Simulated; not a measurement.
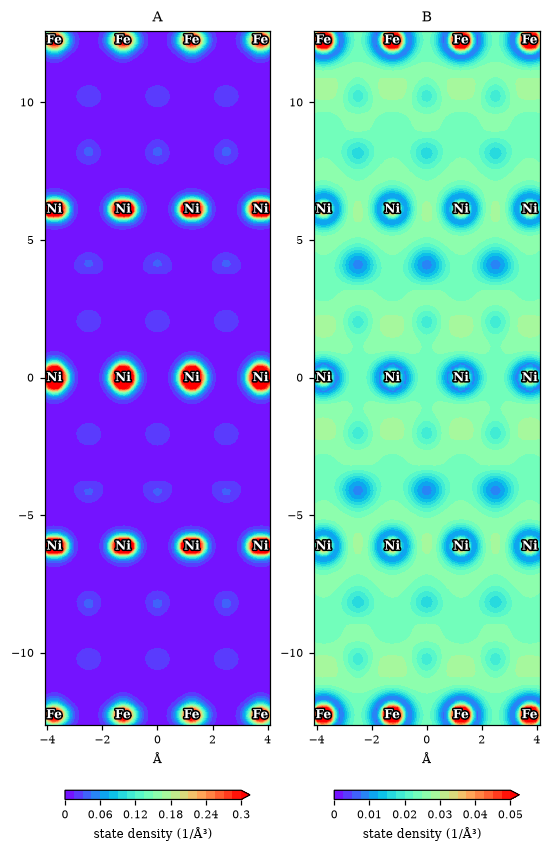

FeNi₃: densities of the states in two energy windows, on the (100) plane of the conventional cell.

Space group R-3m; spin-polarised. Net moment 4.5 μB in the 4-atom cell of the calculation; not all magnetic orders were tried. The cell comes from a database of computed structures, not from a measurement.

The calculation used DFT PBE, scalar-relativistic, plane waves, PAW.

In a PAW calculation such maps are meaningful between the atoms, not at the nuclei.

Q: Match the panels to the energy ranges (zero at the Fermi level): −9.0 to −6.0 eV and −0.25 to +0.25 eV.

A: Panel A: −0.25 to +0.25 eV, the states at the Fermi level, mainly Ni 3d (75 %) and Fe 3d (20 %).
Panel B: −9.0 to −6.0 eV, the lower third of the occupied valence band, mainly Ni 4s (70 %) and Fe 4s (20 %).
The characters are Löwdin shares on a minimal set of atomic orbitals.

Cost of the run: 3.3 min on 2 threads of Arm Neoverse N1 (shared host), peak memory 2.4 GiB.
